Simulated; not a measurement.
System: MnS, space group P6_3mc (No. 186).

Input file:
```
crystal:
  lattice:
    - [3.9897258889, -1.0e-10, 0.0]
    - [-1.9948629444, 3.4552039739, 0.0]
    - [0.0, 0.0, 6.3878256571]
  atoms:
    - { symbol: Mn, position: [0.3333333333, 0.6666666667, 0.0020232961], spin: 4.45 }
    - { symbol: Mn, position: [0.6666666667, 0.3333333333, 0.5020232961], spin: -4.45 }
    - { symbol: S, position: [0.3333333333, 0.6666666667, 0.3829767039] }
    - { symbol: S, position: [0.6666666667, 0.3333333333, 0.8829767039] }
basis:
  ecutwfc: 420
  ecutrho_ratio: 4
kpoints:
  mp_grid: { grid: [8, 8, 4] }
  band_path:
    path:
      - [[0.0, 0.0, 0.0], [0.5, 0.0, 0.0], [0.33333333, 0.33333333, 0.0], [0.0, 0.0, 0.0], [0.0, 0.0, 0.5], [0.5, 0.0, 0.5], [0.33333333, 0.33333333, 0.5], [0.0, 0.0, 0.5]]
      - [[0.5, 0.0, 0.5], [0.5, 0.0, 0.0]]
      - [[0.33333333, 0.33333333, 0.5], [0.33333333, 0.33333333, 0.0]]
    npoints: 6
hamiltonian:
  xc: pbe
scf:
  occupations: { method: gaussian, width: 0.05 }
  lower_state_search: "off"
output:
  forces: true
  stress: true
  eigenvalues: true
  populations: true
  eigenstates:
    nscf_kmesh: { grid: [8, 8, 4] }
    top_band: c56
    exchange_couplings: { magnetic: [{ site: 0 }, { site: 1 }], antisymmetric: true }
    magnetocrystalline_anisotropy: {}
magnetization:
  spin_polarized: true
checkpoint:
  read: start.run
  write: ck
  compress: false
  write_wavefunctions: false
  write_every: 100000
```

Launched with:
```bash
dft run input.yaml --threads 4 --pin off --max-ram 9216MiB --backend cpu --events-out ev --progress --plain --runs-dir out
```

How it was computed, with an electronic-structure code: plane-wave density functional theory, PAW datasets, Gaussian smearing 0.05 eV: exchange couplings of a collinear magnet by the force theorem, energy is minus the sum of J e_i.e_j over ordered pairs of unit vectors (each pair twice, positive J parallel); DM vectors, first order in spin-orbit coupling, for the partner in the cell given. Level: PBE, collinear spin. The state reached is antiferromagnetic.

PAW set soft_2; wave cutoff 420 eV; k mesh 8×8×4.

What does the calculation give for the exchange couplings J of atom 1 (Mn) to its nearest 7 shells of magnetic neighbours? The cases: 3.94 Å; 3.99 Å; 5.61 Å; 6.39 Å; 6.88 Å; 6.91 Å; 7.53 Å.

The nearest shell has J = −14.2 meV, which favours antiparallel moments. The least value, −19.9 meV, is that of 3.99 Å, and the largest, 1.1 meV, that of 6.91 Å.

| neighbour shell | exchange coupling J (meV) | number of such neighbours | partner atom |
| --- | --- | --- | --- |
| 3.94 Å | −14.2 | 6 | 2 |
| 3.99 Å | −19.9 | 6 | 1 |
| 5.61 Å | 0.1 | 6 | 2 |
| 6.39 Å | −0.8 | 2 | 1 |
| 6.88 Å | 0.1 | 12 | 2 |
| 6.91 Å | 1.1 | 6 | 1 |
| 7.53 Å | −0.1 | 12 | 1 |

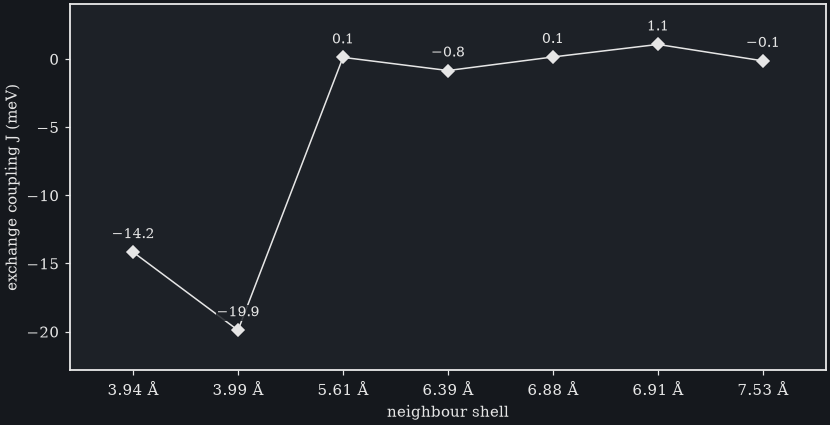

Keep in mind: a known weakness of the program can leave such a cell on a higher state; atoms are far from equilibrium in this cell; not tested for a lower state.

Cost: the run behind this (4 atoms in its input, 2 SCF iterations) took 2.8 min of wall time on 4 threads of Intel Xeon Platinum 8488C (Sapphire Rapids), with a peak memory of 2.9 GiB. The host was shared, and the program was a development build.
